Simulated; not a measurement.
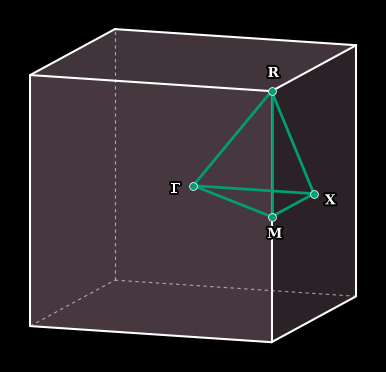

Crystal: WO₃, the input geometry of an electronic-structure calculation (not necessarily at equilibrium). The figure shows the first Brillouin zone with its special points and a band path. The drawing is computed from the coordinates (standard cell, symmetry found to 0.002 Å).

Labels and path follow the convention of Hinuma et al. (2017), as computed by seekpath.

**Which Bravais lattice has this zone?**

A simple cubic lattice (cP; extended symbol cP2). The zone is a cube: 6 faces (6 with 4 edges), 12 edges, 8 vertices.

**In which order does the conventional band path visit the special points?**

Γ–X–M–Γ–R–X | R–M

The PBE single point behind this (4 atoms in its input) took 2.5 s on one thread (processor not recorded). The program was a development build.
